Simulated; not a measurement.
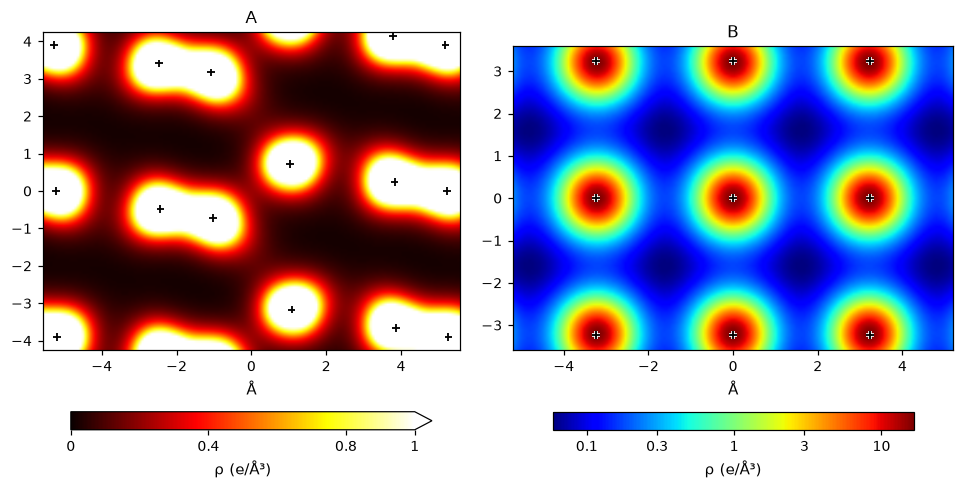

The valence pseudo-density of 2 systems, each on a plane through atoms (crosses mark nuclei in the plane).

Theory: DFT PBEsol, scalar-relativistic, plane waves, PAW.

System 1: C, the (110) plane of the conventional cell. Space group P-1; a cell that goes back to a database of computed crystals (as listed there, or changed since), not necessarily the ambient phase; not relaxed (largest force 1.7 eV/Å); computed pressure about −2 GPa in this cell.

System 2: Sn, the (001) plane of the conventional cell. Space group I4/mmm.

```cif
data_structure
_symmetry_space_group_name_H-M 'P 1'
_symmetry_Int_Tables_number 1
_cell_length_a 3.2347
_cell_length_b 3.2347
_cell_length_c 5.0678
_cell_angle_alpha 90.000
_cell_angle_beta 90.000
_cell_angle_gamma 90.000
_cell_volume 53.02
loop_
_atom_site_label
_atom_site_type_symbol
_atom_site_fract_x
_atom_site_fract_y
_atom_site_fract_z
_atom_site_occupancy
Sn1 Sn 0.00000 0.00000 0.00000 1
Sn2 Sn 0.50000 0.50000 0.50000 1
```

Which map belongs to which system?

Answer. Panel A is system 1, C: the plane holds C. C–C (1.42 Å): ρ at the midpoint is about 2 e/Å³. Panel B is system 2, Sn: the plane holds Sn. Sn–Sn (3.23 Å): ρ at the midpoint is about 0.17 e/Å³.

Wall times: PBEsol single point (10 atoms), 18 s on 2 threads of AMD EPYC 7R43 (Zen 3); PBEsol cell relaxation, 20 s on one thread of Intel Xeon Platinum 8259CL (Skylake/Cascade Lake). Each time covers all that its run computed. The hosts were shared, so the times are rough. The program was a development build.
